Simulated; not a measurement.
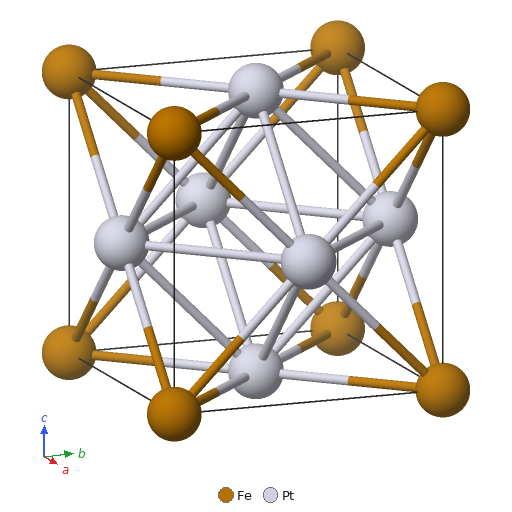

System: FePt₃, space group Pm-3m (No. 221). The picture shows the cell.

Structure:
```xyz
4
Lattice="3.9121 0.0000 0.0000 0.0000 3.9121 0.0000 0.0000 0.0000 3.9121" Properties=species:S:1:pos:R:3 pbc="T T T"
Fe    0.0000    0.0000    0.0000
Pt    0.0000    1.9560    1.9560
Pt    1.9560    0.0000    1.9560
Pt    1.9560    1.9560    0.0000
```

Computed with an electronic-structure code: one atom of a crystal moved along a line, all else fixed, by plane-wave density functional theory with PAW datasets, free energies less that of the undisturbed cell, pressure positive in compression; scalar-relativistic. Level: PBE, collinear spin.

wave cutoff 420 eV; k mesh 12×12×12; occupations Gaussian; smearing width 0.15 eV; k shift (0, 0, 0) (mesh steps); start relaxed; moved atom 1; direction (0, −0.7071, −0.7071) (Cartesian unit vector).

What does the calculation give for the energy change, force along the direction (sum over moved atoms), pressure and total moment against displacement? The displacement takes the values −0.300, −0.150, 0.000, 0.225 Å.

The energy rises on both sides of the starting structure, which is therefore the lowest of these points. The energy change is 0.2246 eV/cell at displacement −0.300 Å and 0.1199 eV/cell at 0.225 Å; the lowest computed point is at displacement 0.000 Å (0.0000 eV/cell), and no other minimum shows. The force along the direction (sum over moved atoms) falls from 1.67 eV/Å at displacement −0.300 Å to −1.14 eV/Å at 0.225 Å, and changes sign near 0.00 Å. The pressure goes from 3.571 GPa at displacement −0.300 Å to 1.958 GPa at 0.225 Å, not monotonically, with a low of −0.034 GPa at 0.000 Å. The total moment goes from 4.453 μB/cell at displacement −0.300 Å to 4.431 μB/cell at 0.225 Å, not monotonically, with a low of 4.395 μB/cell at 0.000 Å.

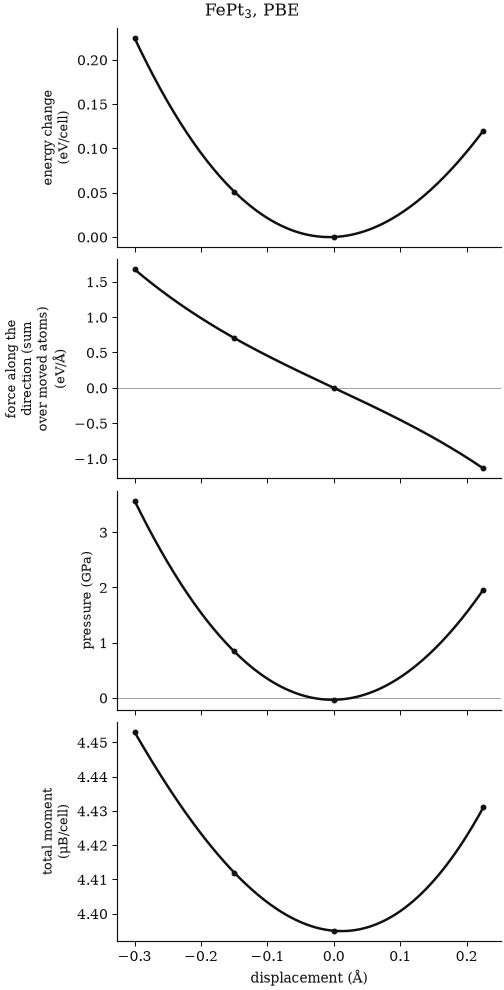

Keep in mind: state may not be the lowest.

Cost: 4 of the runs behind this (PBE single point; inputs of 4 atoms) needed 41 s to 4.4 min of wall time each, on one thread of Arm Neoverse V1. Launch command: `dft run input.yaml --threads 1 --pin off --max-ram 2560MiB --backend cpu --events-out ev --progress --plain --runs-dir out`. The hosts were shared, so the times are rough. The program was a development build.
